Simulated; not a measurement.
Cr

The calculation's input:

```
crystal:
  lattice:
    - [3.8492788656, 1.2e-09, 0.0001267915]
    - [-1.9246394317, 3.3335732844, -0.0001267916]
    - [-1.9246112521, 1.1111748245, 0.850373889]
  atoms:
    - { symbol: Cr, position: [0.0, 0.0, 0.0] }
basis:
  ecutwfc: 500
kpoints:
  mp_grid: { grid: [9, 9, 39] }
hamiltonian:
  xc: r2scan
scf:
  occupations: { method: gaussian, width: 0.1 }
output:
  forces: true
  stress: true
  eigenvalues: true
  write_density: true
  write_potential: true
  elf: true
  volumetric_format: npy
```

Command:

```sh
dft run input.yaml --threads 8 --pin off --max-ram 20480MiB --backend cpu --events-out ev --progress --plain --runs-dir out
```

Below, planes, directions and counts refer to the conventional cell (a = 3.85 Å, b = 3.85 Å, c = 2.55 Å, α = 90.00°, β = 90.00°, γ = 120.00°).

Space group R-3m; a structure from a database of computed crystals, not necessarily the ambient phase; changed on purpose from its base cell (band edges of the strained film's bulk); computed pressure about 12 GPa in this cell; computed without spin polarisation.

These are results of DFT r2SCAN, scalar-relativistic, plane waves, PAW, not measurements.

> What can the converged valence pseudo-density and electron localisation function tell about the bonding?

Cr–Cr (2.38 Å): ρ at the midpoint is about 0.44 e/Å³; the ELF is about 0.25 at the midpoint; no localised pair shows between them.
Cr–Cr (2.55 Å): the density is about 0.34 e/Å³ at the midpoint; the ELF is about 0.30 at the midpoint (no localised pair shows between them).

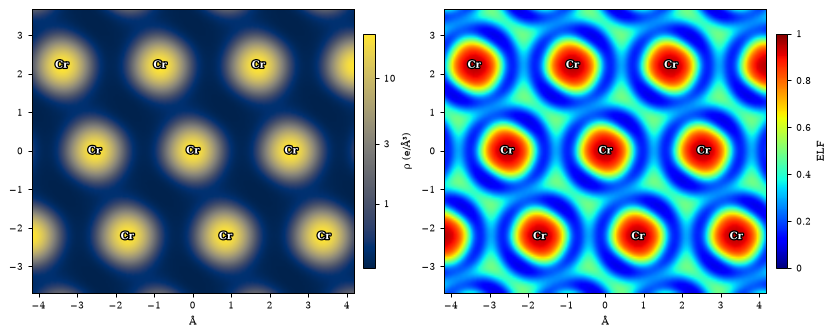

Computed valence pseudo-density and electron localisation function on the (110) plane of the conventional cell, in this order. 

In a PAW calculation such maps are meaningful between the atoms, not at the nuclei.

Cost: the r2SCAN single point behind this needed 5.6 s (wall time) on 8 threads of Intel Xeon at 2.7 GHz, with a peak memory of 0.56 GiB. The host was shared, and the program was a development build.
